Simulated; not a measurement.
## Geometry relaxation, with input and output: GdSi (part 3 of 3)

GdSi (8 atoms in the cell); DFT, PBE, dispersion d3bjatm, plane waves, PAW, spin-polarised; cutoff 420 eV, 3×5×3 k-mesh, Fermi–Dirac smearing, collinear spins. The structure derives from an entry of the Crystallography Open Database.

Geometry of the input (Å; fractional positions):
```
8.0111  0.0000  0.0000
0.0000  3.8764  0.0000
0.0000  0.0000  5.7805
Gd 0.1791  0.2500  0.3857
Gd 0.3209  0.7500  0.8857
Gd 0.6791  0.2500  0.1143
Gd 0.8209  0.7500  0.6143
Si 0.5371  0.2500  0.6269
Si 0.9629  0.7500  0.1269
Si 0.0371  0.2500  0.8731
Si 0.4629  0.7500  0.3731
```

## Output, continued
```
  k-point 1 ↑: bands = ["-31.9849", "-31.9655", "-31.9624", "-31.9457", "-9.7383", "-9.6342", "-9.6063", "-9.4957", "-9.4416", "-9.3749", "-9.3466", "-9.3183", "-9.3014", "-9.2897", "-9.2587", "-9.2252", "2.6303", "3.1498", "6.8382", "6.9992", "8.2342", "8.3922", "8.3931", "8.3957", "8.4030", "8.4044", "8.4091", "8.4197", "8.4260", "8.4287", "8.4388", "8.4404", "8.4467", "8.4521", "8.4670", "8.4741", "8.4784", "8.4815", "8.4862", "8.4886", "8.5025", "8.5029", "8.5054", "8.5088", "8.5117", "8.5137", "8.5247", "8.5294", "8.6237", "9.4872", "10.2571", "10.6152", "10.7714", "10.8739", "11.1734", "11.8257", "12.2077", "13.0565", "13.5653", "13.8182", "13.8819", "13.9486", "14.0908", "14.4752", "14.5875", "15.0487", "15.1848", "15.4715", "15.8430", "16.0767"]
  k-point 2 ↑: bands = ["-31.9872", "-31.9700", "-31.9502", "-31.9384", "-9.6757", "-9.6584", "-9.6152", "-9.5032", "-9.4818", "-9.4719", "-9.3754", "-9.3441", "-9.3197", "-9.3061", "-9.2649", "-9.2331", "2.6901", "3.5291", "6.7798", "6.9099", "8.3173", "8.3439", "8.3959", "8.4202", "8.4203", "8.4210", "8.4251", "8.4342", "8.4350", "8.4370", "8.4455", "8.4488", "8.4522", "8.4527", "8.4590", "8.4646", "8.4676", "8.4795", "8.4834", "8.4928", "8.4964", "8.4992", "8.5038", "8.5112", "8.5114", "8.5139", "8.5243", "8.5273", "8.7970", "9.3032", "9.6887", "10.0087", "10.4756", "10.6916", "10.9101", "12.0738", "12.2374", "12.5020", "12.5550", "12.9095", "13.9860", "14.6767", "14.6806", "15.1500", "15.6153", "15.6826", "15.8562", "16.0353", "16.1909", "16.6177"]
  k-point 11 ↓: bands = ["-28.8519", "-28.8480", "-28.8404", "-28.8382", "-7.4943", "-7.4628", "-7.4356", "-7.4060", "-7.2709", "-7.2157", "-7.1324", "-7.1008", "-7.0284", "-7.0035", "-6.9739", "-6.9436", "4.2510", "4.3481", "5.7419", "5.7796", "8.9904", "9.1562", "9.8950", "10.2187", "10.7614", "10.8973", "11.3538", "11.4575", "12.5355", "12.6738", "12.8760", "12.9599", "13.4477", "13.4836", "13.4865", "13.5035", "13.5796", "13.5829", "13.6058", "13.6193", "13.6256", "13.6296", "13.6451", "13.6586", "13.7143", "13.7298", "13.7307", "13.7349", "13.7407", "13.7458", "13.7582", "13.7626", "13.7670", "13.7703", "13.7806", "13.7948", "13.8128", "13.8449", "13.8649", "13.9485", "14.9950", "15.7015", "16.1168", "16.2826", "16.4149", "16.8318", "17.3094", "17.6063", "17.8899", "17.9368"]
--- Relaxed structure (5 steps of the walk, 5 accepted, 1 SCFs on fresh bases) ---
  F+E_penalty+E_count = -39882.09854253 eV   max|allowed force component| = 1.224e-3 eV/Å   (the final SCF, on the basis selected at the relaxed cell)
  cell:  # Å, volume = 172.7139 Å³
    - [7.886573329539742, 0.0, 0.0]
    - [0.0, 3.8516648976639405, 0.0]
    - [0.0, 0.0, 5.68578453458291]
  atoms:
    - { symbol: Gd, position: [0.17902167448652037, 0.25, 0.3852250013304843] }
    - { symbol: Gd, position: [0.32097832551347955, 0.75, 0.8852250013304844] }
    - { symbol: Gd, position: [0.6790216744865204, 0.25, 0.1147749986695158] }
    - { symbol: Gd, position: [0.8209783255134795, 0.75, 0.6147749986695158] }
    - { symbol: Si, position: [0.5357287007204229, 0.25, 0.6246943171431836] }
    - { symbol: Si, position: [0.964271299279577, 0.75, 0.12469431714318348] }
    - { symbol: Si, position: [0.03572870072042287, 0.25, 0.8753056828568164] }
    - { symbol: Si, position: [0.4642712992795771, 0.75, 0.3753056828568166] }
```

## File v_z.tsv
```
# z_ang	v_es[eV]	v_tot_up[eV]	v_tot_dn[eV]
# format = dft-planar-average/11
# xc	pbe
# density_cutoff_ev	1680
# datasets	Gd=:simpson_from_first_knot:soft	Si=:simpson_from_first_knot:soft
# lattice	7.886573330	0.000000000	0.000000000
# lattice	0.000000000	3.851664898	0.000000000
# lattice	0.000000000	0.000000000	5.685784535
# sites	8
# site	64	1.411867563	0.962916224	2.190306355
# site	64	2.531419101	2.888748673	5.033198622
# site	64	5.355154228	0.962916224	0.652585912
# site	64	6.474705766	2.888748673	3.495478180
# site	14	4.225063683	0.962916224	3.551877287
# site	14	7.604796311	2.888748673	0.708985020
# site	14	0.281777018	0.962916224	4.976799515
# site	14	3.661509647	2.888748673	2.133907247
0.000000	5.706771e0	-5.214262e0	-4.712099e0
0.142145	5.581696e0	-5.362134e0	-4.875745e0
0.284289	5.293037e0	-5.712606e0	-5.263774e0
0.426434	4.967954e0	-6.103576e0	-5.694155e0
0.568578	4.736777e0	-6.379449e0	-5.992772e0
0.710723	4.770235e0	-6.365483e0	-5.995542e0
0.852868	5.126066e0	-5.917180e0	-5.591922e0
0.995012	5.745083e0	-5.123060e0	-4.839934e0
1.137157	6.465556e0	-4.225691e0	-3.950848e0
1.279302	7.067212e0	-3.489564e0	-3.208234e0
1.421446	7.311734e0	-3.206505e0	-2.919472e0
1.563591	7.067212e0	-3.489564e0	-3.208234e0
1.705735	6.465556e0	-4.225691e0	-3.950848e0
1.847880	5.745083e0	-5.123060e0	-4.839934e0
1.990025	5.126066e0	-5.917180e0	-5.591922e0
2.132169	4.770235e0	-6.365483e0	-5.995542e0
2.274314	4.736777e0	-6.379449e0	-5.992772e0
2.416458	4.967954e0	-6.103576e0	-5.694155e0
2.558603	5.293037e0	-5.712606e0	-5.263774e0
2.700748	5.581696e0	-5.362134e0	-4.875745e0
2.842892	5.706771e0	-5.214262e0	-4.712099e0
2.985037	5.581696e0	-5.362134e0	-4.875745e0
3.127181	5.293037e0	-5.712606e0	-5.263774e0
3.269326	4.967954e0	-6.103576e0	-5.694155e0
3.411471	4.736777e0	-6.379449e0	-5.992772e0
3.553615	4.770235e0	-6.365483e0	-5.995542e0
3.695760	5.126066e0	-5.917180e0	-5.591922e0
3.837905	5.745083e0	-5.123060e0	-4.839934e0
3.980049	6.465556e0	-4.225691e0	-3.950848e0
4.122194	7.067212e0	-3.489564e0	-3.208234e0
4.264338	7.311734e0	-3.206505e0	-2.919472e0
4.406483	7.067212e0	-3.489564e0	-3.208234e0
4.548628	6.465556e0	-4.225691e0	-3.950848e0
4.690772	5.745083e0	-5.123060e0	-4.839934e0
4.832917	5.126066e0	-5.917180e0	-5.591922e0
4.975061	4.770235e0	-6.365483e0	-5.995542e0
5.117206	4.736777e0	-6.379449e0	-5.992772e0
5.259351	4.967954e0	-6.103576e0	-5.694155e0
5.401495	5.293037e0	-5.712606e0	-5.263774e0
5.543640	5.581696e0	-5.362134e0	-4.875745e0
```

## Trajectory as extended XYZ (Å, eV, eV/Å), 6 frames, from step=1 to step=6
```
8
Lattice="8.0111 0.0000 0.0000 0.0000 3.8764 0.0000 0.0000 0.0000 5.7805" Properties=species:S:1:pos:R:3:forces:R:3 step=1 energy=-39882.01963 pressure_GPa=-3.17
Gd    1.4348    0.9691    2.2295    0.0009   0.0000  -0.0295
Gd    2.5708    2.9073    5.1198   -0.0009   0.0000  -0.0295
Gd    5.4403    0.9691    0.6607    0.0009   0.0000   0.0295
Gd    6.5763    2.9073    3.5510   -0.0009   0.0000   0.0295
Si    4.3028    0.9691    3.6238   -0.0827   0.0000  -0.1447
Si    7.7139    2.9073    0.7335    0.0827   0.0000  -0.1447
Si    0.2972    0.9691    5.0470   -0.0827   0.0000   0.1447
Si    3.7083    2.9073    2.1567    0.0827   0.0000   0.1447
8
Lattice="7.7802 0.0000 0.0000 0.0000 3.8404 0.0000 0.0000 0.0000 5.6014" Properties=species:S:1:pos:R:3:forces:R:3 step=2 energy=-39882.03443 pressure_GPa=2.92
Gd    1.3909    0.9601    2.1536    0.0402   0.0000  -0.0091
Gd    2.4992    2.8803    4.9543   -0.0402   0.0000  -0.0091
Gd    5.2810    0.9601    0.6472    0.0402   0.0000   0.0091
Gd    6.3893    2.8803    3.4479   -0.0402   0.0000   0.0091
Si    4.1785    0.9601    3.5215   -0.1099   0.0000  -0.2383
Si    7.4917    2.8803    0.7208    0.1099   0.0000  -0.2383
Si    0.2884    0.9601    4.8806   -0.1099   0.0000   0.2383
Si    3.6016    2.8803    2.0799    0.1099   0.0000   0.2383
8
Lattice="7.9034 0.0000 0.0000 0.0000 3.8506 0.0000 0.0000 0.0000 5.6879" Properties=species:S:1:pos:R:3:forces:R:3 step=3 energy=-39882.09840 pressure_GPa=-0.21
Gd    1.4167    0.9626    2.1929   -0.0074   0.0000  -0.0150
Gd    2.5350    2.8879    5.0368    0.0074   0.0000  -0.0150
Gd    5.3684    0.9626    0.6511   -0.0074   0.0000   0.0150
Gd    6.4867    2.8879    3.4950    0.0074   0.0000   0.0150
Si    4.2371    0.9626    3.5594   -0.0320   0.0000  -0.0572
Si    7.6181    2.8879    0.7154    0.0320   0.0000  -0.0572
Si    0.2853    0.9626    4.9725   -0.0320   0.0000   0.0572
Si    3.6664    2.8879    2.1285    0.0320   0.0000   0.0572
8
Lattice="7.8864 0.0000 0.0000 0.0000 3.8526 0.0000 0.0000 0.0000 5.6877" Properties=species:S:1:pos:R:3:forces:R:3 step=4 energy=-39882.09957 pressure_GPa=-0.06
Gd    1.4104    0.9632    2.1928    0.0112   0.0000  -0.0112
Gd    2.5328    2.8895    5.0367   -0.0112   0.0000  -0.0112
Gd    5.3536    0.9632    0.6510    0.0112   0.0000   0.0112
Gd    6.4760    2.8895    3.4949   -0.0112   0.0000   0.0112
Si    4.2264    0.9632    3.5544   -0.0091   0.0000  -0.0205
Si    7.6031    2.8895    0.7106    0.0091   0.0000  -0.0205
Si    0.2832    0.9632    4.9771   -0.0091   0.0000   0.0205
Si    3.6599    2.8895    2.1333    0.0091   0.0000   0.0205
8
Lattice="7.8866 0.0000 0.0000 0.0000 3.8517 0.0000 0.0000 0.0000 5.6858" Properties=species:S:1:pos:R:3:forces:R:3 step=5 energy=-39882.09976 pressure_GPa=0.00
Gd    1.4119    0.9629    2.1903    0.0010   0.0000   0.0012
Gd    2.5314    2.8887    5.0332   -0.0010   0.0000   0.0012
Gd    5.3552    0.9629    0.6526    0.0010   0.0000  -0.0012
Gd    6.4747    2.8887    3.4955   -0.0010   0.0000  -0.0012
Si    4.2251    0.9629    3.5519    0.0001   0.0000   0.0006
Si    7.6048    2.8887    0.7090   -0.0001   0.0000   0.0006
Si    0.2818    0.9629    4.9768    0.0001   0.0000  -0.0006
Si    3.6615    2.8887    2.1339   -0.0001   0.0000  -0.0006
8
Lattice="7.8866 0.0000 0.0000 0.0000 3.8517 0.0000 0.0000 0.0000 5.6858" Properties=species:S:1:pos:R:3:forces:R:3 step=6 energy=-39882.09854 pressure_GPa=-0.00
Gd    1.4119    0.9629    2.1903    0.0010   0.0000   0.0012
Gd    2.5314    2.8887    5.0332   -0.0010   0.0000   0.0012
Gd    5.3552    0.9629    0.6526    0.0010   0.0000  -0.0012
Gd    6.4747    2.8887    3.4955   -0.0010   0.0000  -0.0012
Si    4.2251    0.9629    3.5519    0.0001   0.0000   0.0007
Si    7.6048    2.8887    0.7090   -0.0001   0.0000   0.0007
Si    0.2818    0.9629    4.9768    0.0001   0.0000  -0.0007
Si    3.6615    2.8887    2.1339   -0.0001   0.0000  -0.0007
```

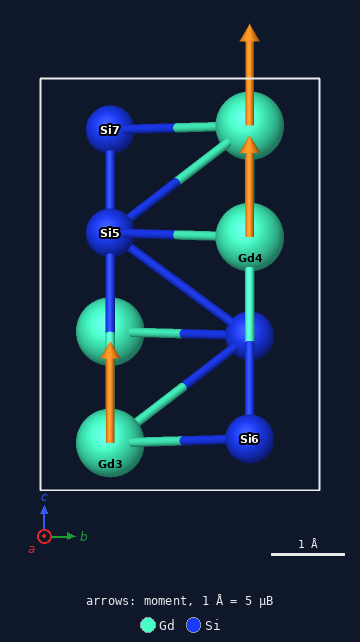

**Figure 1.** Magnetic moments of the sites as orange arrows (ball-and-stick view of the cell of the calculation, along the a axis; atoms are numbered from 1 in the order of the input); small moments hardly show. The run is collinear, so the axis drawn is arbitrary. Site moments: all 4 Gd atoms (7.05 μB). They are counted near the atoms and needn't add up to the moment of the cell.

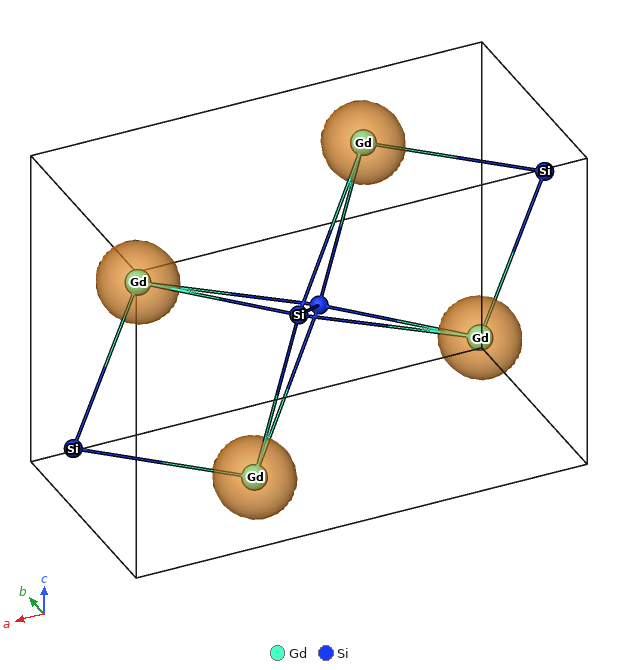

**Figure 2.** Isosurface of the magnetisation density (up minus down) at +1.5 e/Å³ (orange), seen at an oblique angle. Sticks mark near contacts. The outline is the cell set on symmetry axes. The cell of the calculation (8 atoms) carries 29.2 μB net. In a PAW calculation such maps are meaningful between the atoms, not at the nuclei.

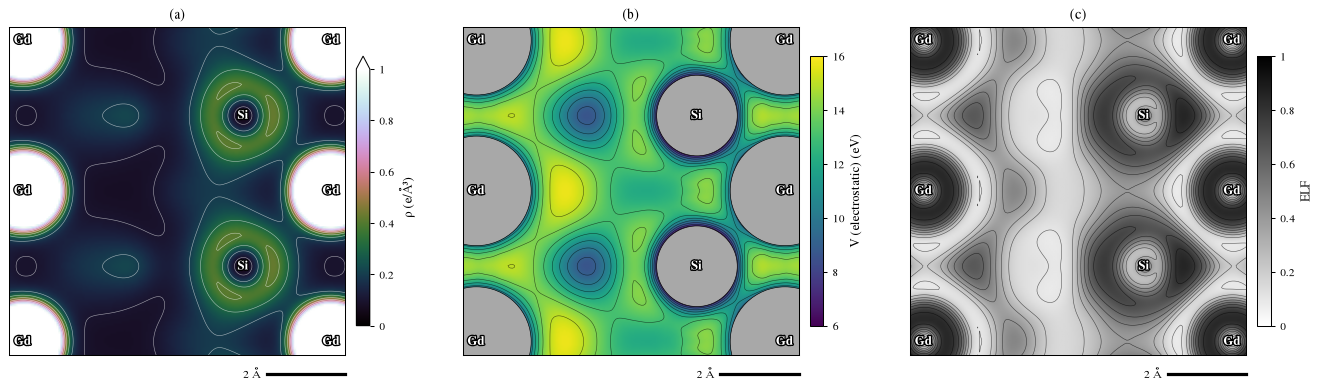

**Figure 3.** (a) valence pseudo-density; (b) electrostatic potential energy of an electron; (c) ELF on the (001) plane of the conventional cell. Grey discs, where drawn, cover atomic cores. Atoms in the plane: Gd and Si. Gd–Si (2.96 Å): the density is about 0.21 e/Å³ at the midpoint; the ELF peaks at about 0.75 in the valence shell of Si, 1.0 Å from its nucleus, and drops to about 0.15 between the two atoms (no shared pair; the contact is polar). Away from the nuclei the density in this plane falls to 0.08 e/Å³ at its lowest. The strong features right at Gd lie inside the PAW spheres (semicore, d or f shells) and say nothing about bonding. Outside the cores the potential energy rises away from the atoms and is highest about 2.3 Å from the nearest atoms; outside the discs it spans about 9 eV, and its zero is arbitrary.

## Summary

- outcome: converged
- space group (tolerance 0.01 Å): Pnma (62)
- electrons treated: 88
- free energy: −39882.0985 eV
- Fermi energy: 12.743 eV
- net moment of the cell: 29.18 μB
- integrated absolute moment: 29.51 μB
- pressure: 0.00 GPa
- final volume: 172.71 Å³
- largest force (length of the vector) at the end: 0.002 eV/Å
- final cell: a = 7.887 Å, b = 3.852 Å, c = 5.686 Å, α = 90.00°, β = 90.00°, γ = 90.00°
- wall time: 99 s
- peak memory: 0.66 GiB

## Remarks

Settings chosen away from the usual ones: hamiltonian.dispersion set to d3bjatm; scf.eigensolver.kind set to davidson; basis.precision set to f64.
